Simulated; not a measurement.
## Single-point calculation, with input and output: Hf15O32 (part 2 of 2)

Continued. System: Hf15O32 (defect cell, 47 atoms in the cell). Method: DFT PBE, scalar-relativistic, plane waves, PAW, spin-polarised; cutoff 420 eV, 2×2×2 k-mesh, Gaussian smearing of 0.05 eV, collinear spins. The structure derives from an entry of the Crystallography Open Database.

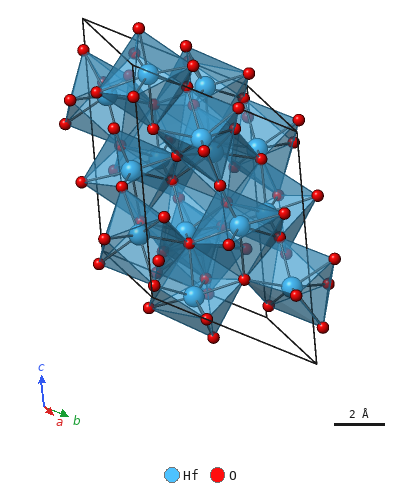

Fig. 1: The structure (polyhedral view of the cell of the calculation, seen slightly off an axis; polyhedra are completed across the faces of the cell). An atom can appear more than once, as a periodic image.

Output, continued:
```
  k-point 0 ↑: bands = ["-47.3385", "-47.3234", "-47.3184", "-47.2979", "-47.2939", "-47.2811", "-47.2316", "-47.2286", "-47.1900", "-47.1535", ... 99 levels left out ..., "2.8253", "2.8292", "2.8304", "2.8312", "2.8353", "2.8375", "2.8386", "2.8400", "2.8432", "2.8448", "2.8482", "2.8497", "2.8524", "2.8534", "2.8559", "2.8567", "2.8597", "2.8622", "2.8626", "2.8681", "2.8708", "2.8728", "2.8790", "2.8797", "2.8845", "2.8940", "2.9021", "2.9043", "2.9079",
      "2.9086", "2.9105", "2.9125", "2.9168", "2.9250", "2.9258", "2.9305", "2.9317", "2.9364", "2.9437", "2.9467", "2.9487", "2.9548", "2.9613", "2.9631", "2.9672", "2.9693", "2.9759", "2.9784", "2.9807", "2.9886", "2.9921", "2.9937", "2.9946", "3.0004", "3.0025", "3.0078", "3.0100", "3.0117", "3.0123", "3.0188", "3.0219", "3.0247", "3.0273", "3.0286", "3.0297", "3.0323", "3.0346", "3.0354", "3.0379",
      "3.0420", "3.0425", "3.0451", "3.0490", "3.0518", "3.0557", "3.0569", "3.0599", "3.0643", "3.0673", "3.0695", "3.0712", "3.0742", "3.0785", "3.0812", "3.0853", "3.0958", "3.1065", "3.1159", "7.7155", "7.7706", "8.2236", "8.2856", "8.3421", "8.4260", "8.4549", "8.4938", "8.5899", "8.5967", "8.6665", "8.6794", "8.6986", "8.7500", "8.8430", "8.8756", "8.9251", "8.9466", "8.9944", "9.0451", "9.1234",
      "9.1549", "9.1686", "9.2332", "9.3081", "9.3618", "9.4091", "9.4823", "9.5305", "9.5732", "9.7045", "9.7794", "9.8389", "9.9039", "9.9507", "9.9996", "10.0259", "10.1011", "10.1412", "10.2121", "10.2397", "10.3289", "10.3739", "10.4144", "10.4367", "10.5195", "10.5864", "10.6596", "10.7037", "10.7477", "10.8002", "10.9375", "10.9554", "10.9823", "11.0525", "11.0842", "11.1263", "11.1964", "11.2226", "11.2537", "11.3026",
      "11.3522", "11.3701", "11.4210", "11.4527", "11.5509", "11.5634", "11.6170", "11.6417", "11.6529", "11.7141", "11.7814", "11.7950", "11.8091", "11.8751", "11.9022", "11.9427", "11.9727", "12.0173", "12.0193", "12.1004", "12.1752", "12.1851", "12.2370", "12.2872", "12.3267", "12.3431", "12.4212", "12.4633", "12.5313", "12.5655", "12.6258", "12.6783", "12.7214", "12.8576", "12.9151", "17.6264", "17.6633", "17.8122", "17.9130", "17.9923",
      "18.1366", "18.2740", "18.3261", "18.3823", "18.3906", "18.4817", "18.5139", "18.5889", "18.6783", "18.7283", "18.7534"]
  k-point 1 ↑: bands = ["-47.3385", "-47.3234", "-47.3184", "-47.2978", "-47.2939", "-47.2811", "-47.2316", "-47.2286", "-47.1900", "-47.1535", ... 99 levels left out ..., "2.8252", "2.8290", "2.8306", "2.8319", "2.8356", "2.8373", "2.8383", "2.8401", "2.8435", "2.8448", "2.8486", "2.8488", "2.8523", "2.8540", "2.8561", "2.8570", "2.8599", "2.8613", "2.8625", "2.8677", "2.8708", "2.8729", "2.8788", "2.8806", "2.8834", "2.8938", "2.9018", "2.9044", "2.9073",
      "2.9084", "2.9115", "2.9128", "2.9169", "2.9241", "2.9258", "2.9304", "2.9318", "2.9370", "2.9447", "2.9471", "2.9490", "2.9540", "2.9607", "2.9625", "2.9663", "2.9713", "2.9769", "2.9785", "2.9809", "2.9888", "2.9930", "2.9942", "2.9951", "3.0003", "3.0027", "3.0077", "3.0102", "3.0114", "3.0123", "3.0193", "3.0224", "3.0244", "3.0274", "3.0288", "3.0293", "3.0322", "3.0352", "3.0359", "3.0381",
      "3.0411", "3.0427", "3.0454", "3.0492", "3.0536", "3.0548", "3.0574", "3.0588", "3.0646", "3.0684", "3.0687", "3.0707", "3.0777", "3.0805", "3.0815", "3.0838", "3.0964", "3.1039", "3.1169", "7.8278", "7.9358", "8.1327", "8.1707", "8.1831", "8.2433", "8.2851", "8.3156", "8.4034", "8.4655", "8.5293", "8.6270", "8.7610", "8.7741", "8.8322", "8.8695", "8.9664", "9.0237", "9.1097", "9.2017", "9.2127",
      "9.2486", "9.2801", "9.3171", "9.3703", "9.4143", "9.4887", "9.5136", "9.6272", "9.6819", "9.7332", "9.7427", "9.7881", "9.8709", "9.9024", "9.9642", "10.0131", "10.1071", "10.1537", "10.1803", "10.2814", "10.3163", "10.4068", "10.4600", "10.5159", "10.6032", "10.7309", "10.7624", "10.7973", "10.8389", "10.9105", "10.9346", "10.9507", "11.0057", "11.0488", "11.0762", "11.1176", "11.1334", "11.1783", "11.2486", "11.2997",
      "11.3173", "11.3811", "11.4052", "11.4471", "11.4974", "11.5431", "11.5862", "11.6202", "11.6551", "11.6916", "11.7289", "11.7959", "11.8243", "11.8335", "11.8893", "11.9085", "11.9548", "12.0042", "12.0394", "12.0692", "12.1241", "12.1554", "12.2408", "12.2801", "12.3492", "12.3748", "12.4116", "12.4196", "12.4727", "12.5099", "12.5271", "12.6106", "12.7411", "12.7914", "12.8733", "17.7467", "17.7937", "17.8619", "17.9550", "17.9967",
      "18.0192", "18.1257", "18.3259", "18.3881", "18.4077", "18.4417", "18.5274", "18.5769", "18.6224", "18.6371", "18.8143"]
  k-point 2 ↑: bands = ["-47.3385", "-47.3233", "-47.3183", "-47.2986", "-47.2933", "-47.2811", "-47.2316", "-47.2286", "-47.1900", "-47.1535", ... 99 levels left out ..., "2.8274", "2.8288", "2.8318", "2.8328", "2.8334", "2.8341", "2.8398", "2.8421", "2.8434", "2.8454", "2.8460", "2.8475", "2.8529", "2.8545", "2.8564", "2.8574", "2.8591", "2.8612", "2.8629", "2.8684", "2.8700", "2.8742", "2.8776", "2.8795", "2.8847", "2.8950", "2.9023", "2.9044", "2.9077",
      "2.9084", "2.9109", "2.9132", "2.9161", "2.9227", "2.9263", "2.9290", "2.9325", "2.9356", "2.9456", "2.9477", "2.9500", "2.9545", "2.9607", "2.9640", "2.9662", "2.9693", "2.9762", "2.9781", "2.9809", "2.9896", "2.9922", "2.9938", "2.9947", "3.0003", "3.0018", "3.0075", "3.0102", "3.0114", "3.0133", "3.0189", "3.0217", "3.0226", "3.0267", "3.0290", "3.0306", "3.0338", "3.0354", "3.0367", "3.0373",
      "3.0417", "3.0436", "3.0463", "3.0470", "3.0529", "3.0548", "3.0577", "3.0595", "3.0641", "3.0664", "3.0682", "3.0714", "3.0762", "3.0782", "3.0810", "3.0866", "3.0959", "3.1067", "3.1147", "8.0492", "8.1099", "8.1530", "8.1739", "8.1910", "8.2422", "8.3282", "8.3528", "8.4352", "8.4981", "8.5439", "8.6373", "8.7195", "8.7425", "8.7763", "8.8022", "8.8429", "8.9323", "8.9867", "9.0357", "9.1579",
      "9.1797", "9.2129", "9.3253", "9.3505", "9.3771", "9.4460", "9.5581", "9.5785", "9.6759", "9.7042", "9.7449", "9.7854", "9.8074", "9.8853", "9.9313", "10.0136", "10.0385", "10.2357", "10.3223", "10.3535", "10.3866", "10.5025", "10.5276", "10.5735", "10.6487", "10.6556", "10.6908", "10.7317", "10.8354", "10.8952", "10.9324", "10.9558", "10.9966", "11.0309", "11.0961", "11.1514", "11.2013", "11.2159", "11.2721", "11.2987",
      "11.3478", "11.3645", "11.4788", "11.4885", "11.5083", "11.5504", "11.5559", "11.5825", "11.6381", "11.6611", "11.7402", "11.7484", "11.7957", "11.8168", "11.9087", "11.9567", "11.9954", "12.0081", "12.0580", "12.0667", "12.1309", "12.1652", "12.2163", "12.2487", "12.3143", "12.3525", "12.3983", "12.4662", "12.4815", "12.5494", "12.6163", "12.6959", "12.7106", "12.7380", "12.7907", "17.5241", "17.7039", "17.8980", "17.9796", "18.0621",
      "18.1219", "18.1854", "18.2312", "18.2705", "18.4075", "18.5461", "18.6312", "18.6890", "18.7341", "18.7679", "18.8376"]
  k-point 7 ↓: bands = ["-47.3463", "-47.3281", "-47.3214", "-47.3022", "-47.2955", "-47.2830", "-47.2387", "-47.2299", "-47.1909", "-47.1596", ... 99 levels left out ..., "2.8281", "2.8298", "2.8321", "2.8326", "2.8338", "2.8349", "2.8400", "2.8421", "2.8434", "2.8455", "2.8468", "2.8486", "2.8528", "2.8541", "2.8562", "2.8582", "2.8602", "2.8615", "2.8634", "2.8692", "2.8713", "2.8752", "2.8780", "2.8811", "2.8857", "2.8946", "2.9022", "2.9041", "2.9072",
      "2.9086", "2.9113", "2.9131", "2.9173", "2.9231", "2.9265", "2.9288", "2.9347", "2.9366", "2.9464", "2.9489", "2.9503", "2.9560", "2.9612", "2.9632", "2.9662", "2.9696", "2.9763", "2.9798", "2.9830", "2.9907", "2.9932", "2.9940", "2.9973", "3.0009", "3.0018", "3.0043", "3.0105", "3.0123", "3.0145", "3.0200", "3.0213", "3.0257", "3.0258", "3.0298", "3.0324", "3.0336", "3.0345", "3.0357", "3.0374",
      "3.0422", "3.0424", "3.0465", "3.0480", "3.0550", "3.0557", "3.0576", "3.0588", "3.0656", "3.0658", "3.0688", "3.0713", "3.0791", "3.0802", "3.0816", "3.0859", "3.0963", "3.1065", "3.1197", "7.5844", "8.0419", "8.1021", "8.1293", "8.3190", "8.4343", "8.5394", "8.6509", "8.6874", "8.7011", "8.7323", "8.7861", "8.8096", "8.8400", "8.9317", "8.9523", "9.0324", "9.1015", "9.1395", "9.2080", "9.2297",
      "9.2765", "9.3721", "9.4806", "9.5305", "9.5591", "9.5833", "9.6508", "9.7164", "9.7362", "9.8315", "9.8598", "9.8867", "9.9434", "10.0830", "10.1368", "10.1551", "10.2844", "10.3354", "10.3639", "10.4453", "10.4879", "10.4913", "10.5550", "10.6266", "10.6674", "10.7165", "10.7683", "10.8046", "10.8563", "10.8727", "10.9746", "11.0406", "11.1115", "11.1246", "11.1801", "11.2023", "11.2334", "11.3199", "11.3510", "11.4784",
      "11.4887", "11.5383", "11.5870", "11.6589", "11.6719", "11.7090", "11.8433", "11.9119", "11.9324", "11.9592", "11.9736", "12.0202", "12.0521", "12.0661", "12.0962", "12.1514", "12.2085", "12.2339", "12.3214", "12.3502", "12.3823", "12.4240", "12.4567", "12.5068", "12.5587", "12.5952", "12.6840", "12.7441", "12.8270", "12.8826", "13.0115", "13.1169", "13.2300", "13.4270", "13.6037", "17.3256", "17.8024", "17.9138", "18.0026", "18.0548",
      "18.1892", "18.2779", "18.3335", "18.3768", "18.5048", "18.5164", "18.5383", "18.6647", "18.7174", "18.7475", "18.7975"]
--- Löwdin populations: 47 sites ---
  site symbol       q [e]    m [muB]
     0     Hf     24.5740    -0.0126
     1     Hf     24.5806    -0.0061
     2     Hf     24.5828    -0.0091
     3     Hf     24.5975    -0.0307
     4     Hf     24.5654    -0.0178
     5     Hf     24.5775    -0.0239
     6     Hf     24.5650    -0.0198
     7     Hf     24.5599    -0.0080
     8     Hf     24.5825    -0.0200
     9     Hf     24.5744    -0.0048
    10     Hf     24.5654    -0.0353
    11     Hf     24.5618    -0.0268
    12     Hf     24.5822    -0.0291
    13     Hf     24.5811    -0.0076
    14     Hf     24.5833    -0.0074
    15      O      6.5975     0.1747
    16      O      6.6667     0.0149
    17      O      6.6742     0.0278
    18      O      6.6796     0.0109
    19      O      6.6278     0.0819
    20      O      6.6783     0.0314
    21      O      6.6710     0.0112
    22      O      6.6793     0.0281
    23      O      6.6715     0.0180
    24      O      6.5471     0.3406
    25      O      6.6797     0.0079
    26      O      6.6666     0.0273
    27      O      6.6204     0.0415
    28      O      6.6712     0.0080
    29      O      6.6651     0.0083
    30      O      6.6443     0.1795
    31      O      6.4616     0.6664
    32      O      6.5508     0.3907
    33      O      6.6334     0.0426
    34      O      6.6425     0.0305
    35      O      6.6060     0.1638
    36      O      6.6149     0.0724
    37      O      6.4323     0.7349
    38      O      6.6521     0.0236
    39      O      6.6423     0.0863
    40      O      6.6343     0.0928
    41      O      6.6318     0.0259
    42      O      6.5877     0.2249
    43      O      6.6268     0.0625
    44      O      6.4752     0.5631
    45      O      6.6546     0.0448
    46      O      6.6380     0.0352
  spilling = 0.002477 (of n_electrons = 582.000000)
--- Band densities, each state counted as filled ---
  window                                       electrons  max residual (eV)  cut levels
  e_range: [-0.25, 0.25]             0.875000 + 4.500000             3.6e-6           0
  e_range: [-1.2, 0]               22.125000 + 22.875000             4.9e-6           0
  e_range: [0, 1.2]                  0.000000 + 4.000000             4.2e-6           0
```

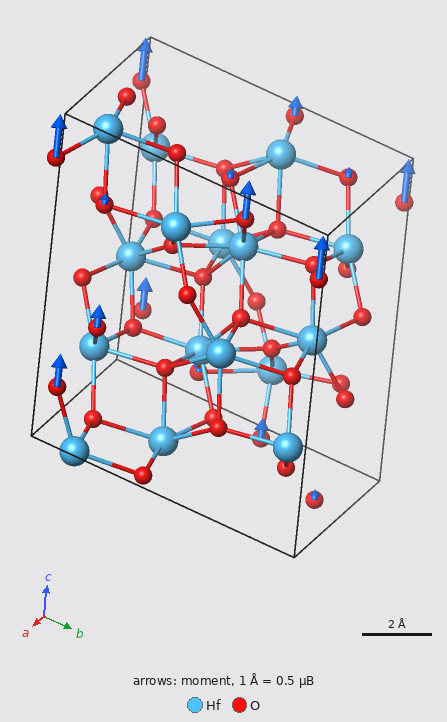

Fig. 2: Magnetic moments of the sites as blue arrows (ball-and-stick view of the cell of the calculation, seen slightly off an axis); small moments hardly show. The run is collinear, so the axis drawn is arbitrary. Site moments: O38 (0.64 μB); O32 (0.58 μB); O45 (0.49 μB); O33 (0.34 μB); O25 (0.30 μB); O43 (0.20 μB); O31 (0.17 μB), among others. They are counted near the atoms and needn't add up to the moment of the cell. Atoms are counted from 1 in the order of the input.

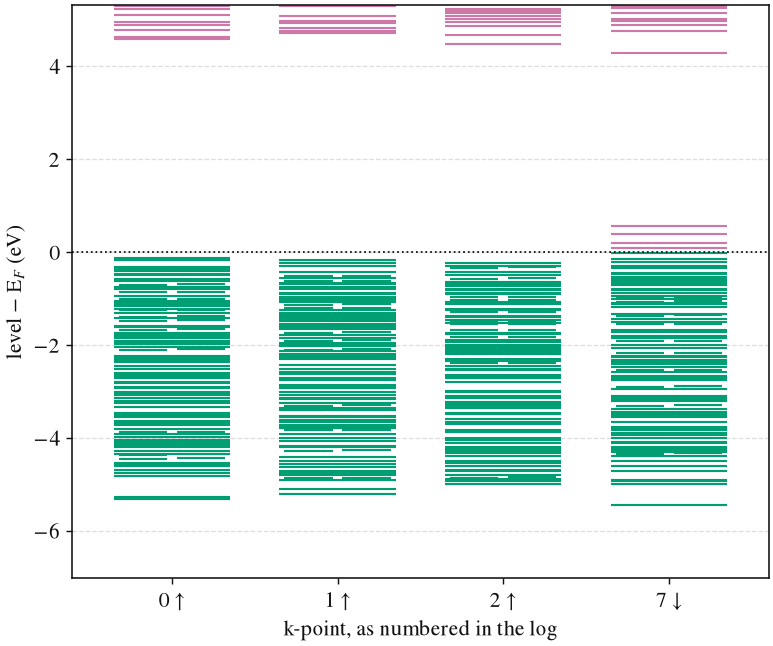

Fig. 3: Kohn–Sham levels near the Fermi level (dotted) at the few k-points that the log prints; levels within 0.02 eV of each other stand side by side. Among these points the highest filled and lowest empty levels are 0.11 eV apart; the gap on the full mesh, 0.06 eV, has an edge at a point that isn't printed.

Results in brief:

| quantity | value |
| --- | --- |
| outcome | converged |
| electrons treated | 582 |
| free energy | −254048.9923 eV |
| Fermi energy | 13.042 eV |
| gap on the k-point mesh | 0.06 eV |
| net moment of the cell | 4.00 μB |
| integrated absolute moment | 4.40 μB |
| largest force (length of the vector) | 0.029 eV/Å |
| wall time | 4.8 min (CPU time 19 min) |
| peak memory | 5.1 GiB |

Remarks:

Notes on the run: no lower state was ruled out. Spin–orbit coupling is left out, which matters for Hf.
